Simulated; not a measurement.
CdIn$_{26}$P$_{27}$: several calculations on one system

### Relaxation

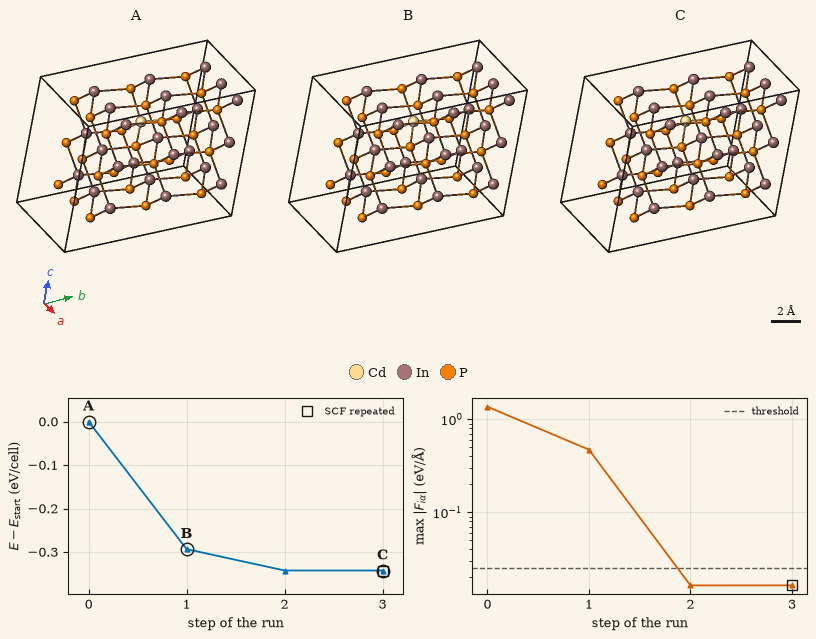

Frames of a relaxation of a defect cell of composition CdIn26P27, marked on the history of the run. The picture is a ball-and-stick view of the cell of the calculation, reduced to other axes (origin shifted), seen slightly off an axis. Lengths and directions refer to the drawn axes.

Case: Cd on a In site (a), charge +0, atoms relaxed at the host's cell.

Method: DFT PBE, scalar-relativistic, plane waves, PAW. (plane-wave cutoff 420 eV; k-point mesh 2 × 2 × 2; occupations gaussian; smearing width 0.02 eV; collinear spin; atoms relaxed in a fixed cell; force threshold 0.025 eV/Å; at most 45 steps)

What happens along the run?

Answer. Over 2 accepted moves (3 points after the start) the energy falls by 0.343 eV per cell of the calculation. Largest force component: 1.4 eV/Å at the start, 0.016 eV/Å at the end. 1 step only repeated the SCF at the same geometry. A P atom moves most: 0.17 Å along [2 2 −1]. Largest moves by element: P 0.17 Å, Cd 0.12 Å, In 0.03 Å. The lattice vectors keep their values. Some distances before and after: In–P 2.720 → 2.557 Å, Cd–P 2.431 → 2.575 Å, In–P 2.443 → 2.558 Å, In–P 2.669 → 2.558 Å. Bond angles that change, for instance: Cd–P–In 115.6° → 109.9°, In–P–In 103.4° → 109.2°, P–Cd–P 103.7° → 109.3°. The program noted that the starting moments weren't kept. From step 0 to 1: a P atom moves most (0.19 Å), energy −0.293 eV per cell of the calculation. From step 1 to 3: the Cd atom moves most (0.06 Å), energy −49.2 meV per cell of the calculation.

```csv
step,"E − E(0), meV/atom","largest force component, eV/Å",note
0,0.00,1.3685,
1,-5.43,0.4725,
2,-6.34,0.0164,
3,-6.34,0.0164,"same geometry, SCF repeated"
```

### Relaxation

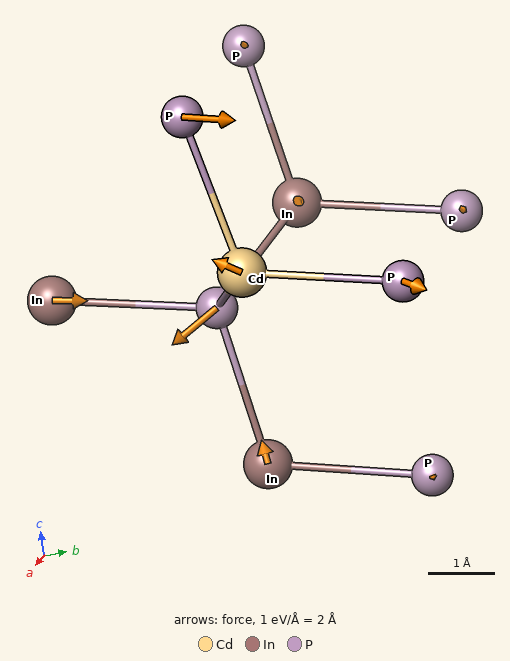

Starting geometry of a defect cell of composition CdIn26P27 (cell charge −1) with the computed forces as orange arrows. A ball-and-stick model of the atoms within 4.2 Å of the atom that moves most (axes of the cell of the calculation), seen slightly off an axis.

Case: Cd on a In site (a), charge -1, atoms relaxed at the host's cell.

Theory: DFT PBE, scalar-relativistic, plane waves, PAW. Set-up: plane-wave cutoff 420 eV; k-point mesh 2 × 2 × 2; occupations gaussian; smearing width 0.02 eV; no spin polarisation; atoms relaxed in a fixed cell; force threshold 0.025 eV/Å; at most 45 steps.

Q: Is this structure relaxed? If not, where do the atoms go?

A: It isn't relaxed: the largest force vector, on P atoms, is 0.46 eV/Å. The final displacements follow the starting forces only in part (cosine between the two patterns 0.81). The energy falls by 35.9 meV per cell of the calculation in 2 accepted moves (3 points after the start). Largest force component: 0.44 eV/Å at the start, 0.017 eV/Å at the end. 1 step only repeated the SCF at the same geometry. A P atom moves most: 0.054 Å roughly along [2 −2 −1]. By element the largest moves are P 0.054 Å, Cd 0.031 Å, In 0.016 Å. The cell doesn't change. Some distances before and after: In–P 2.598 → 2.549 Å, Cd–P 2.530 → 2.567 Å, In–P 2.578 → 2.551 Å, Cd–P 2.601 → 2.574 Å.

Limits of the set-up: the cell is charged, on a uniform background, and energies carry no finite-size correction.

### Defect

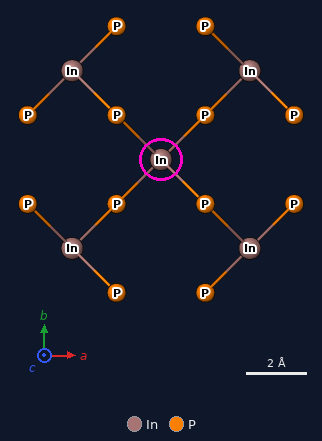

Perfect InP. A ball-and-stick model of the atoms within 5.4 Å of one point, in a slice 5.0 Å thick across the line of sight, seen along the c axis.

Computed with an electronic-structure code, DFT PBE, scalar-relativistic, plane waves, PAW. Settings: plane-wave cutoff 420 eV; k-point mesh 2 × 2 × 2; occupations gaussian; smearing width 0.02 eV; no spin polarisation. The cell is small and the k-mesh coarse, so the numbers are rough. A uniform background neutralises the charged cell. The axes drawn are those of the host's conventional cell.

An indium atom is replaced by cadmium at the ringed place, in charge state −1. The supercell has 54 sites, and the atoms are relaxed at the host's cell.

### How do the neighbours respond?

In the host the In atom has 4 P at 2.58 Å; the Cd atom ends with 4 P at 2.57 Å. Of the host's atoms, an indium atom moves furthest from its site, by 0.04 Å.

The relaxed defect, seen from the same direction:

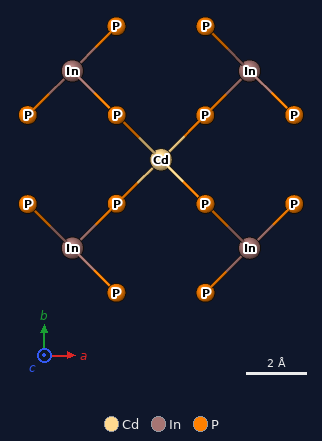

Wall-clock times with 54 atoms in the input, where recorded: PBE single point, 61 s; PBE relaxation (2 runs), 6.2 to 28 min each. They ran on 8 threads of AMD EPYC (Zen 3). Launch command: `dft run input.yaml --threads 8 --pin off --max-ram 20480MiB --backend cpu --events-out ev --progress --plain --runs-dir out`. Each time covers all that its run computed. The machines were shared with other jobs. The program was a development build.
